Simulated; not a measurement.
```yaml
crystal:
  lattice:
    - [9.67112, 0.00000, 0.00000]
    - [0.00000, 5.50434, 0.00000]
    - [0.00000, 0.00000, 4.92453]
  atoms:
    - { symbol: Al, position: [0.16815, 0.16048, 0.43177] }
    - { symbol: Al, position: [0.66815, 0.66048, 0.43177] }
    - { symbol: Al, position: [0.33185, 0.66048, 0.43177] }
    - { symbol: Al, position: [0.83185, 0.16048, 0.43177] }
    - { symbol: Al, position: [0.16815, 0.83952, 0.93177] }
    - { symbol: Al, position: [0.66815, 0.33952, 0.93177] }
    - { symbol: Al, position: [0.33185, 0.33952, 0.93177] }
    - { symbol: Al, position: [0.83185, 0.83952, 0.93177] }
    - { symbol: O, position: [0.00000, 0.78090, 0.98915] }
    - { symbol: O, position: [0.50000, 0.28090, 0.98915] }
    - { symbol: O, position: [0.22111, 0.12005, 0.08752] }
    - { symbol: O, position: [0.72111, 0.62005, 0.08752] }
    - { symbol: O, position: [0.27889, 0.62005, 0.08752] }
    - { symbol: O, position: [0.77889, 0.12005, 0.08752] }
    - { symbol: O, position: [0.22111, 0.87995, 0.58752] }
    - { symbol: O, position: [0.72111, 0.37995, 0.58752] }
    - { symbol: O, position: [0.27889, 0.37995, 0.58752] }
    - { symbol: O, position: [0.77889, 0.87995, 0.58752] }
    - { symbol: O, position: [0.00000, 0.21910, 0.48915] }
    - { symbol: O, position: [0.50000, 0.71910, 0.48915] }
```

Space group Cmc2₁; a cell that goes back to a database of computed crystals (as listed there, or changed since), not necessarily the ambient phase; computed pressure about 8 GPa in this cell.

The calculation used Kohn-Sham DFT of a periodic cell, RPBE, built-in PAW.

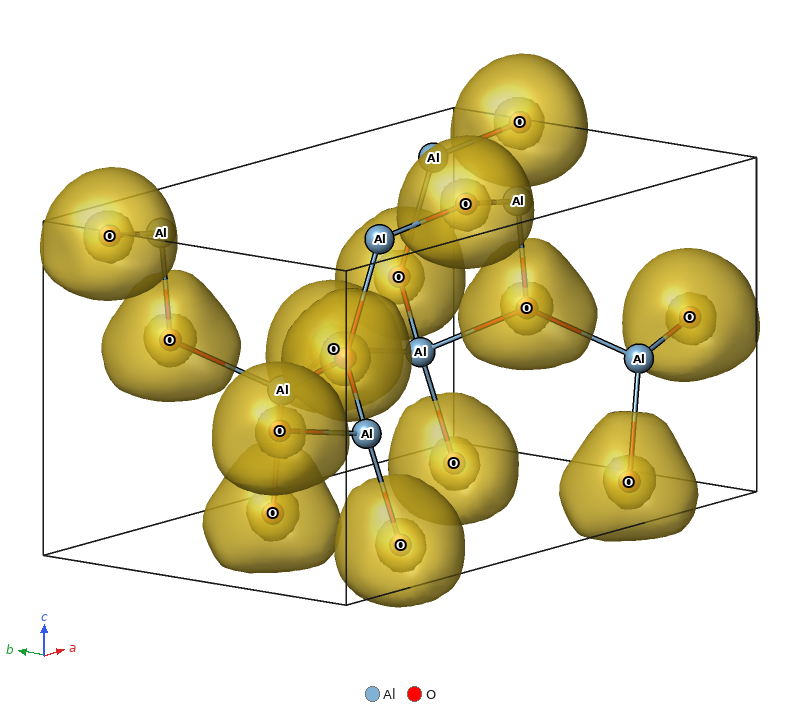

Al$_{2}$O$_{3}$. Isosurface of the electron localisation function at 0.7 (yellow), seen at an oblique angle. Only the valence region is drawn (cores and ρ < 0.01 e/Å³ removed). Sticks mark near contacts.

In a PAW calculation such maps are meaningful between the atoms, not at the nuclei.

### Where are the electrons localised?

At this value the surface marks out twelve regions on O in which the atom's valence shell and bonds are merged, counted in one cell of 20 atoms. Regions shared between cells count once. Profiles from the grid: Al–O (1.68 Å): the ELF peaks at about 0.85 in the valence shell of O, 0.6 Å from its nucleus, and is about 0.80 at the midpoint. Al–O (1.78 Å): the ELF peaks at about 0.85 in the valence shell of O, 0.6 Å from its nucleus, and is about 0.85 at the midpoint.

### Metal or insulator at this level of theory?

It is gapped, with a Kohn–Sham gap of 4.5 eV at the computed k-points (the band edges may lie off the mesh, which would make the gap smaller).

The RPBE band structure behind this (10 atoms in its input) took 22 s (wall time) on 4 threads of Arm Neoverse V1, with a peak memory of 0.77 GiB. The command was `dft run input.yaml --threads 4 --pin off --max-ram 11264MiB --backend cpu --events-out ev --progress --plain --runs-dir out`. The host was shared with other jobs. The program was a development build.
